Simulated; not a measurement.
**PtS: 6 runs along one coordinate**

System: PtS (P4₂/mmc, 4 atoms in the cell).
Method: Kohn-Sham DFT of a periodic cell, r2SCAN, built-in PAW, no spin polarisation.

The 6 runs differ only in the geometry, by an even scaling of the cell at fixed fractional positions. The structure derives from a Materials Project entry.

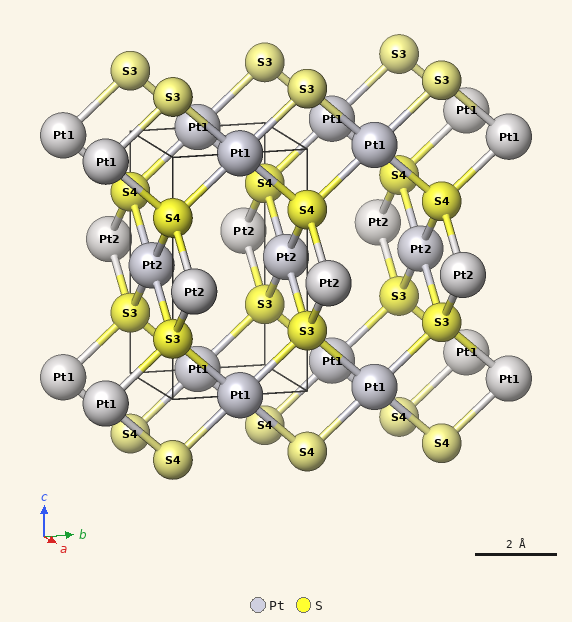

Figure 1. The structure of run 4 (ball-and-stick view of the cell of the calculation, repeated 1 × 2 × 1, seen slightly off an axis; neighbours outside the cell are drawn fainter; atoms are numbered from 1 in the order of the input).

## Input of run 4
```yaml
crystal:
  lattice:
    - [3.49446173, 0.0, 0.0]
    - [0.0, 3.49446173, 0.0]
    - [0.0, 0.0, 6.11629389]
  atoms:
    - { symbol: Pt, position: [0.0, 0.5, 0.0] }
    - { symbol: Pt, position: [0.5, 0.0, 0.5] }
    - { symbol: S, position: [0.0, 0.0, 0.25] }
    - { symbol: S, position: [0.0, 0.0, 0.75] }
hamiltonian:
  xc: r2scan
  pseudopotentials: { kind: paw }
kpoints:
  mp_grid: { grid: [8, 8, 5] }
scf:
  occupations: { method: fermi_dirac, width: 0.05 }
output:
  forces: true
  stress: true
  eigenvalues: true
```

Command:
```bash
dft run input.yaml --threads 2 --pin off --max-ram 5632MiB --backend cpu --events-out ev --progress --plain --runs-dir out
```

Run 2 differs from it as follows:
```diff
-    - [3.49446173, 0.0, 0.0]
-    - [0.0, 3.49446173, 0.0]
-    - [0.0, 0.0, 6.11629389]
+    - [3.4472334847, 0.0, 0.0]
+    - [0.0, 3.4472334847, 0.0]
+    - [0.0, 0.0, 6.0336311367]
```

## Results, with one run withheld

```tsv
run	volume per atom (Å³)	free energy per atom, from the lowest run given (meV)	pressure (GPa)	gap on the mesh (eV)
1	17.552	35.75	10.96	1.09
2	17.925	?	?	?
3	18.298	3.53	3.17	0.88
4	18.672	0.00	−0.08	0.78
5	19.045	3.59	−2.95	0.69
6	19.792	29.03	−7.76	0.53
```

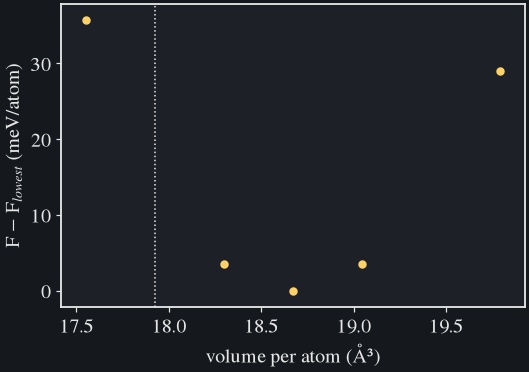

Figure 2. Free energy per atom of the runs given; the dotted line marks run 2.

Estimate the energy of run 2 from the others.

A cubic polynomial in V^(−2/3) (the Birch–Murnaghan form), fitted to the 5 runs given, misses them by at most 0.01 meV per atom. With x = V^(−2/3) − 0.14221 Å⁻², it reads F = −0.0011892 + 157.22 x + 9.9479e+05 x² + 3.6983e+06 x³ (meV per atom). At run 2 it gives 15.11 meV per atom, and the run itself gives 15.11. The slope of the fit gives a pressure −dF/dV of 6.84 GPa there, and the run prints 6.83 GPa. The fit has its minimum at 18.662 Å³ per atom, where V d²F/dV² gives 153 GPa. Cell shape and fractional positions are held, so this is the stiffness under even scaling; the relaxed bulk modulus wasn't computed. The gap on the mesh goes, without turning, from 1.09 eV in run 1 to 0.53 eV in run 6; run 2 has 0.98 eV. These are gaps of this functional on this mesh, which can miss the band edges; they aren't the measured gap.

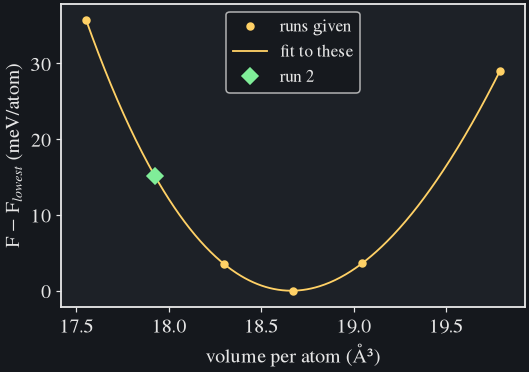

Figure 3. The fit and the withheld run.

## Output, shortened to warnings, some set-up lines, iterations and results (run 2)
```
Basis set: ecut = 500 eV, 1815 PW (Γ), exchange–correlation on 108×108×180 points (64 copies of the dense FFT grid, shifted against one another)
Symmetry: 16 space group operations
k-points: 45 of 320
Initial density: superposition of atomic densities (neutral atoms: chi_scale 0, normalization atom), corrected by the library's trained network
[...]
SCF iter   1: F=—  HF=-26887.296140 eV  |F-HF|=—  |Δ(HF+E_count)|=         —  Δρ=9.67e-3  dr2=7.65e-2  dr2_τ=1.38e-1  ethr=1.77e-3  ⟨swp⟩=6.0  Hψ=5818  notcnv=0
SCF iter   2: F=—  HF=-26887.337059 eV  |F-HF|=—  |Δ(HF+E_count)|=   4.09e-2  Δρ=7.50e-3  dr2=4.25e-2  dr2_τ=9.85e-3  ethr=1.59e-4  ⟨swp⟩=2.9  Hψ=2610  notcnv=0  defer=28
SCF iter   3: F=—  HF=-26887.328108 eV  |F-HF|=—  |Δ(HF+E_count)|=   8.95e-3  Δρ=3.16e-3  dr2=1.80e-3  dr2_τ=2.24e-4  ethr=8.86e-5  ⟨swp⟩=2.0  Hψ=2086  notcnv=0  defer=28
SCF iter   4: F=—  HF=-26887.329504 eV  |F-HF|=—  |Δ(HF+E_count)|=   1.40e-3  Δρ=3.19e-4  dr2=1.05e-4  dr2_τ=1.90e-5  ethr=3.75e-6  ⟨swp⟩=2.7  Hψ=1992  notcnv=0  defer=28
SCF iter   5: F=—  HF=-26887.329474 eV  |F-HF|=—  |Δ(HF+E_count)|=   3.00e-5  Δρ=1.00e-4  dr2=4.56e-6  dr2_τ=6.74e-7  ethr=2.18e-7  ⟨swp⟩=2.0  Hψ=1963  notcnv=0  defer=28
SCF iter   6: F=—  HF=-26887.329489 eV  |F-HF|=—  |Δ(HF+E_count)|=   1.45e-5  Δρ=1.86e-5  dr2=1.20e-7  dr2_τ=4.13e-8  ethr=9.50e-9  ⟨swp⟩=2.0  Hψ=1998  notcnv=0  defer=28
SCF iter   7: F=-26887.329489 eV  HF=-26887.329489 eV  |F-HF|=2.07e-10  |Δ(HF+E_count)|=   1.35e-7  Δρ=2.46e-6  dr2=1.93e-9  dr2_τ=8.54e-10  ethr=2.08e-10  ⟨swp⟩=7.2  Hψ=5171 …
SCF 1 converged in 7 iterations: F = -26887.329489 eV  dr2 = 1.93e-9
SCF converged after 7 iterations
Free energy (F): -26887.329489 eV
Harris-Foulkes:  -26887.329489 eV  (|F-HF|=2.07e-10)
Internal energy: -26887.329487 eV  (E = F + TS)
E sigma→0 (E₀):  -26887.329488 eV
Entropy (-TS):   -0.000002 eV (-0.000 meV/atom)
Fermi energy:    13.264033 eV
--- Per-component energies (eV) ---
  E_band       = -599.170809
  E_kinetic    = 1498.948906
  E_local      = -4772.198627  (includes V_loc(G=0)·N_el)
  E_nonlocal   = 458.849230
  E_hartree    = 1819.731879
  E_xc         = -686.776551
  E_vxc        = -869.136834  (∫ρ·V_xc dr)
  E_paw        = -20179.725013  (= ΣΔE_a)
  E_vpaw       = -607.657334  (= ΣTr[D̂ρ^β])
  E_aug_tail   = 0.000291  (compensation charges beyond the density's cutoff)
  E_vtau       = 52.558553  (kinetic-family band-sum trace: ∫τ·v_τ [+ j·A + Jᵃ·Aᵃ] dr)
  E_ewald      = -5025.477080
  E_core_change = -0.682522  (= ΣΔE_core)
  E_smearing   = -0.000002  (= −TS)
  E_closure    = 0.000000  (closes the sum)
  Σ components = -26887.329489   (vs F -26887.329489, Δ=0.00e0)
--- Forces (eV/Å), atoms counted from 1 ---
  atom   1  Pt     0.00000000     0.00000000     0.00000000
  atom   2  Pt     0.00000000    -0.00000000     0.00000000
  atom   3  S      0.00000000     0.00000000     0.00000000
  atom   4  S      0.00000000     0.00000000    -0.00000000
  max |Σ_I F_I| component: 8.20e-29 eV/Å
--- Stress (GPa, compression-positive) ---
        6.003660       0.000000       0.000000
        0.000000       6.003660       0.000000
        0.000000       0.000000       8.492102
  P = ⅓ Tr σ = 6.8331 GPa (68.331 kbar)
```

Notes: Spin–orbit coupling is left out, which matters for Pt.
